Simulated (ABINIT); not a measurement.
# AlIr (Pm-3m) in ABINIT: further runs

Aim: see how the results for AlIr move with the level of theory and the settings. Levels: LDA, PBEsol. Tasks: equation of state.

All numbers are computed with ABINIT 10.8.3 (patched build); they aren't measurements. Logs are shortened: lines on timing, memory, paths and dates and some standing lists are left out, and cuts for length are marked. The log counts tension as positive stress, the text compression.

## Step 1: The structure

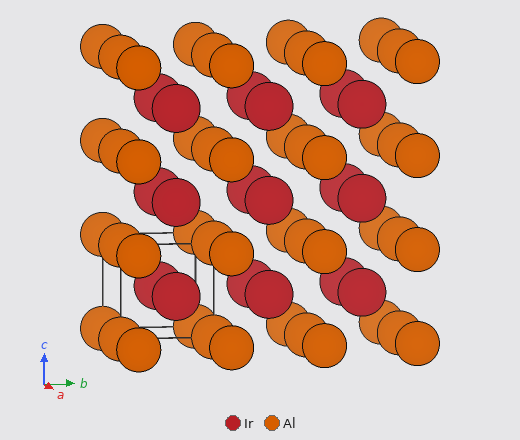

The structure, seen slightly off an axis (iridium red, aluminium orange).

The cell comes from a database or a generator and needn't be the stable form of this composition.

## Step 2: Equation of state, LDA

The input, run.abi:

```
# Datasets: one volume each
ndtset 7
getwfk -1
scalecart1 3*0.9795861087
scalecart2 3*0.9864848297
scalecart3 3*0.9932883884
scalecart4 3*1.0000000000
scalecart5 3*1.0066227096
scalecart6 3*1.0131594038
scalecart7 3*1.0196128224

# Pseudopotentials
pp_dirpath "./"
pseudos "Ir.GGA_PBE-JTH.xml, Al.GGA_PBE-JTH.xml"

# Structure
acell 2.99455485 2.99455485 2.99455485 Angstrom
rprim
     1.0000000000     0.0000000000     0.0000000000
     0.0000000000     1.0000000000     0.0000000000
     0.0000000000     0.0000000000     1.0000000000
ntypat 2
znucl 77 13
natom 2
typat 1 2
xred
     0.5000000000     0.5000000000     0.5000000000
     0.0000000000     0.0000000000     0.0000000000

# Plane-wave basis
ecut 19.0
pawecutdg 38.0

# k points
kptopt 1
ngkpt 9 9 9
nshiftk 1
shiftk 0.0 0.0 0.0

# Exchange and correlation
ixc 7

# Bands and occupations
nband 13
occopt 3
tsmear 0.05 eV

# SCF cycle
nstep 100
tolvrs 1.0e-9

# Output
iomode 3
prtwf 1
prtden 0
prteig 0
prtebands 0
enunit 2
```

Potentials or basis: JTH PAW PBE v2.0.

Started as:

```
> abinit run.abi > log 2>&1
```

run.abo:

```text
.Version 10.8.3 of ABINIT
 DATASET    1 : space group Pm -3 m (#221); Bravais cP (primitive cubic)
================================================================================
 Values of the parameters that define the memory need for DATASET  1.
     intxc =       0    ionmov =       0      iscf =      17    lmnmax =      18
     lnmax =       6     mgfft =      24  mpssoang =       3    mqgrid =    3001
     natom =       2  nloc_mem =       2    nspden =       1   nspinor =       1
    nsppol =       1      nsym =      48    n1xccc =       1    ntypat =       2
    occopt =       3   xclevel =       1
       mpw =         691          nfft =       13824          nkpt =          35
 PAW method is used; the additional fine FFT grid is defined by:
   mgfftf=        32    nfftf =     32768
================================================================================
================================================================================
[... 71 lines left out ...]
 DATASET    7 : space group Pm -3 m (#221); Bravais cP (primitive cubic)
================================================================================
 Values of the parameters that define the memory need for DATASET  7.
     intxc =       0    ionmov =       0      iscf =      17    lmnmax =      18
     lnmax =       6     mgfft =      24  mpssoang =       3    mqgrid =    3001
     natom =       2  nloc_mem =       2    nspden =       1   nspinor =       1
    nsppol =       1      nsym =      48    n1xccc =       1    ntypat =       2
    occopt =       3   xclevel =       1
       mpw =         776          nfft =       13824          nkpt =          35
 PAW method is used; the additional fine FFT grid is defined by:
   mgfftf=        36    nfftf =     46656
================================================================================
================================================================================

--------------------------------------------------------------------------------
------------- Echo of variables that govern the present computation ------------
--------------------------------------------------------------------------------
 -outvars: echo values of preprocessed input variables --------
            acell      5.6588885355E+00  5.6588885355E+00  5.6588885355E+00 Bohr
              amu      1.92220000E+02  2.69815390E+01
             ecut      1.90000000E+01 Hartree
           enunit           2
           getwfk          -1
              ixc           7
           jdtset        1    2    3    4    5    6    7
         kptrlatt        9    0    0      0    9    0      0    0    9
          kptrlen1     4.98903174E+01
          kptrlen2     5.02416692E+01
          kptrlen3     5.05881745E+01
          kptrlen4     5.09299968E+01
          kptrlen5     5.12672914E+01
          kptrlen6     5.16002052E+01
          kptrlen7     5.19288778E+01
            natom           2
            nband          13
           ndtset           7
            ngfft          24      24      24
          ngfftdg1         32      32      32
          ngfftdg2         32      32      32
          ngfftdg3         32      32      32
          ngfftdg4         32      32      32
          ngfftdg5         32      32      32
          ngfftdg6         32      32      32
          ngfftdg7         36      36      36
             nkpt          35
            nstep         100
             nsym          48
           ntypat           2
           occopt           3
        pawecutdg      3.80000000E+01 Hartree
           prtden           0
        prtebands           0
           prteig           0
            rprim1     9.7958610870E-01  0.0000000000E+00  0.0000000000E+00
                       0.0000000000E+00  9.7958610870E-01  0.0000000000E+00
                       0.0000000000E+00  0.0000000000E+00  9.7958610870E-01
            rprim2     9.8648482970E-01  0.0000000000E+00  0.0000000000E+00
                       0.0000000000E+00  9.8648482970E-01  0.0000000000E+00
                       0.0000000000E+00  0.0000000000E+00  9.8648482970E-01
            rprim3     9.9328838840E-01  0.0000000000E+00  0.0000000000E+00
                       0.0000000000E+00  9.9328838840E-01  0.0000000000E+00
                       0.0000000000E+00  0.0000000000E+00  9.9328838840E-01
            rprim4     1.0000000000E+00  0.0000000000E+00  0.0000000000E+00
                       0.0000000000E+00  1.0000000000E+00  0.0000000000E+00
                       0.0000000000E+00  0.0000000000E+00  1.0000000000E+00
            rprim5     1.0066227096E+00  0.0000000000E+00  0.0000000000E+00
                       0.0000000000E+00  1.0066227096E+00  0.0000000000E+00
                       0.0000000000E+00  0.0000000000E+00  1.0066227096E+00
            rprim6     1.0131594038E+00  0.0000000000E+00  0.0000000000E+00
[... 23 lines left out ...]
                       0.0000000000E+00  0.0000000000E+00  0.0000000000E+00
            xcart1     2.7716843000E+00  2.7716843000E+00  2.7716843000E+00
                       0.0000000000E+00  0.0000000000E+00  0.0000000000E+00
            xcart2     2.7912038466E+00  2.7912038466E+00  2.7912038466E+00
                       0.0000000000E+00  0.0000000000E+00  0.0000000000E+00
            xcart3     2.8104541368E+00  2.8104541368E+00  2.8104541368E+00
                       0.0000000000E+00  0.0000000000E+00  0.0000000000E+00
            xcart4     2.8294442678E+00  2.8294442678E+00  2.8294442678E+00
                       0.0000000000E+00  0.0000000000E+00  0.0000000000E+00
            xcart5     2.8481828555E+00  2.8481828555E+00  2.8481828555E+00
                       0.0000000000E+00  0.0000000000E+00  0.0000000000E+00
            xcart6     2.8666780674E+00  2.8666780674E+00  2.8666780674E+00
                       0.0000000000E+00  0.0000000000E+00  0.0000000000E+00
            xcart7     2.8849376557E+00  2.8849376557E+00  2.8849376557E+00
                       0.0000000000E+00  0.0000000000E+00  0.0000000000E+00
             xred      5.0000000000E-01  5.0000000000E-01  5.0000000000E-01
                       0.0000000000E+00  0.0000000000E+00  0.0000000000E+00
            znucl       77.00000   13.00000

================================================================================

 chkinp: Checking input parameters for consistency, jdtset=   1.

 chkinp: Checking input parameters for consistency, jdtset=   2.
[... 35 lines left out ...]
 getcut: wavevector=  0.0000  0.0000  0.0000  ngfft=  24  24  24
         ecut(hartree)=     19.000   => boxcut(ratio)=   2.20646

 getcut : COMMENT -
  Note that boxcut > 2.2 ; recall that boxcut=Gcut(box)/Gcut(sphere) = 2
  is sufficient for exact treatment of convolution.
  Such a large boxcut is a waste : you could raise ecut
  e.g. ecut=   23.125159 Hartrees makes boxcut=2

 Fine grid specifications (used for densities):

 getcut: wavevector=  0.0000  0.0000  0.0000  ngfft=  32  32  32
         ecut(hartree)=     38.000   => boxcut(ratio)=   2.08027

--- Pseudopotential description ------------------------------------------------
- pspini: atom type   1  psp file is ./Ir.GGA_PBE-JTH.xml
 Pseudopotential format is: paw10
 basis_size (lnmax)=  6 (lmn_size= 18), orbitals=   0   0   1   1   2   2
 Spheres core radius: rc_sph= 2.51065676
 Shapefunction is SIN type: shapef(r)=[sin(pi*r/rshp)/(pi*r/rshp)]**2
 Radius for shape functions =  2.20407242
 Compensation charge density is not taken into account in XC energy/potential

- pspini: atom type   2  psp file is ./Al.GGA_PBE-JTH.xml
 Pseudopotential format is: paw10
 basis_size (lnmax)=  4 (lmn_size=  8), orbitals=   0   0   1   1
 Spheres core radius: rc_sph= 1.90363307
 Shapefunction is SIN type: shapef(r)=[sin(pi*r/rshp)/(pi*r/rshp)]**2
 Radius for shape functions =  1.60786206
 Compensation charge density is not taken into account in XC energy/potential

   5.65293540E+02                                ecore*ucvol(ha*bohr**3)
--------------------------------------------------------------------------------

================================================================================

--- !BeginCycle
iteration_state: {dtset: 1, }
solver: {iscf: 17, nstep: 100, nline: 4, wfoptalg: 10, }
tolerances: {tolvrs: 1.00E-09, }
...
[... 1129 lines left out ...]
 getcut: wavevector=  0.0000  0.0000  0.0000  ngfft=  36  36  36
         ecut(hartree)=     38.000   => boxcut(ratio)=   2.24843

 getcut : COMMENT -
  Note that boxcut > 2.2 ; recall that boxcut=Gcut(box)/Gcut(sphere) = 2
  is sufficient for exact treatment of convolution.
  Such a large boxcut is a waste : you could raise ecut
  e.g. ecut=   48.026607 Hartrees makes boxcut=2

--------------------------------------------------------------------------------

-inwffil : will read wavefunctions from disk file runo_DS6_WFK.nc

================================================================================
[... 148 lines left out ...]
-Cartesian components of stress tensor (GPa)         [Pressure= -1.6825E+01 GPa]
- sigma(1 1)=  1.68249451E+01  sigma(3 2)=  0.00000000E+00
- sigma(2 2)=  1.68249451E+01  sigma(3 1)=  0.00000000E+00
- sigma(3 3)=  1.68249451E+01  sigma(2 1)=  0.00000000E+00

== END DATASET(S) ==============================================================
================================================================================

 -outvars: echo values of variables after computation  --------
            acell      5.6588885355E+00  5.6588885355E+00  5.6588885355E+00 Bohr
           etotal1    -7.9539130286E+01
           etotal2    -7.9540223277E+01
           etotal3    -7.9540593381E+01
           etotal4    -7.9540310576E+01
           etotal5    -7.9539437610E+01
           etotal6    -7.9538040303E+01
           etotal7    -7.9536181914E+01
            fcart1    -0.0000000000E+00 -0.0000000000E+00 -0.0000000000E+00
                      -0.0000000000E+00 -0.0000000000E+00 -0.0000000000E+00
            fcart2    -0.0000000000E+00 -0.0000000000E+00 -0.0000000000E+00
                      -0.0000000000E+00 -0.0000000000E+00 -0.0000000000E+00
            fcart3    -0.0000000000E+00 -0.0000000000E+00 -0.0000000000E+00
                      -0.0000000000E+00 -0.0000000000E+00 -0.0000000000E+00
            fcart4    -0.0000000000E+00 -0.0000000000E+00 -0.0000000000E+00
                      -0.0000000000E+00 -0.0000000000E+00 -0.0000000000E+00
            fcart5    -0.0000000000E+00 -0.0000000000E+00 -0.0000000000E+00
                      -0.0000000000E+00 -0.0000000000E+00 -0.0000000000E+00
[... 38 lines left out ...]
                       0.0000000000E+00  0.0000000000E+00  0.0000000000E+00
           xangst1     1.4667121664E+00  1.4667121664E+00  1.4667121664E+00
                       0.0000000000E+00  0.0000000000E+00  0.0000000000E+00
           xangst2     1.4770414656E+00  1.4770414656E+00  1.4770414656E+00
                       0.0000000000E+00  0.0000000000E+00  0.0000000000E+00
           xangst3     1.4872282805E+00  1.4872282805E+00  1.4872282805E+00
                       0.0000000000E+00  0.0000000000E+00  0.0000000000E+00
           xangst4     1.4972774250E+00  1.4972774250E+00  1.4972774250E+00
                       0.0000000000E+00  0.0000000000E+00  0.0000000000E+00
           xangst5     1.5071934586E+00  1.5071934586E+00  1.5071934586E+00
                       0.0000000000E+00  0.0000000000E+00  0.0000000000E+00
           xangst6     1.5169807032E+00  1.5169807032E+00  1.5169807032E+00
                       0.0000000000E+00  0.0000000000E+00  0.0000000000E+00
           xangst7     1.5266432612E+00  1.5266432612E+00  1.5266432612E+00
                       0.0000000000E+00  0.0000000000E+00  0.0000000000E+00
             xred      5.0000000000E-01  5.0000000000E-01  5.0000000000E-01
                       0.0000000000E+00  0.0000000000E+00  0.0000000000E+00
 Calculation completed.
```

Wall time 53 s (1 thread of Arm Neoverse V1, shared host); peak memory 0.12 GiB.

Results:

| Item | Value |
| --- | --- |
| Equilibrium volume | 13.17 Å³/atom |
| Bulk modulus | 258 GPa |
| Pressure derivative of the bulk modulus | 4.4 |

Energy against volume, from the lowest point:
```csv
volume (Å³/atom),energy (meV/atom)
12.621,19.91
12.890,5.04
13.158,0.00
13.427,3.85
13.695,15.73
13.964,34.74
14.232,60.02
```

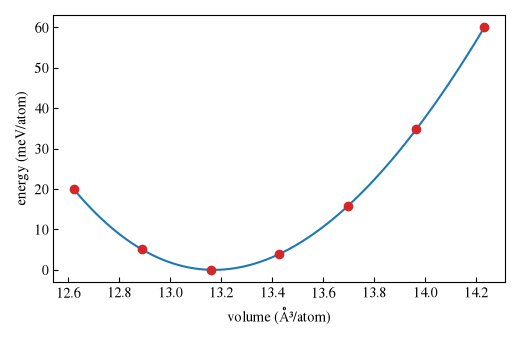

The points and the Birch-Murnaghan fit.

Caveat: pressures at fixed basis lie under the slope of the energies; the PAW data sets were made with another functional, which shifts forces and pressure a little. Spin-orbit coupling is left out, which matters for the levels of Ir.

## Step 3: Equation of state, PBEsol

Changes to run.abi since step 2:

```diff
@@ -32,2 +32,3 @@
 pawecutdg 38.0
+pawxcdev 0
 
@@ -40,3 +41,3 @@
 # Exchange and correlation
-ixc 7
+ixc -116133
```

Potentials or basis: JTH PAW PBE v2.0.

Started as:

```
> abinit run.abi > log 2>&1
```

It took 87 s on 1 thread of Arm Neoverse V1, shared host; peak memory 0.14 GiB.

It converged, with:

- Equilibrium volume: 13.38 Å³/atom
- Bulk modulus: 249 GPa
- Pressure derivative of the bulk modulus: 4.4

Energy against volume, from the lowest point:
| volume (Å³/atom) | energy (meV/atom) |
| --- | --- |
| 12.621 | 37.44 |
| 12.890 | 15.12 |
| 13.158 | 2.96 |
| 13.427 | 0.00 |
| 13.695 | 5.36 |
| 13.964 | 18.13 |
| 14.232 | 37.43 |

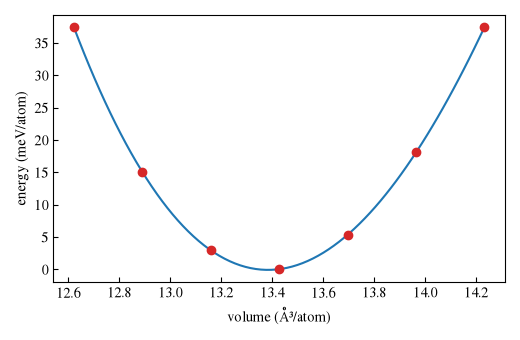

E(V) and its fit.

Caveat: pressures at fixed basis lie under the slope of the energies; the PAW data sets were made with another functional, which shifts forces and pressure a little. Spin-orbit coupling is left out, which matters for the levels of Ir.
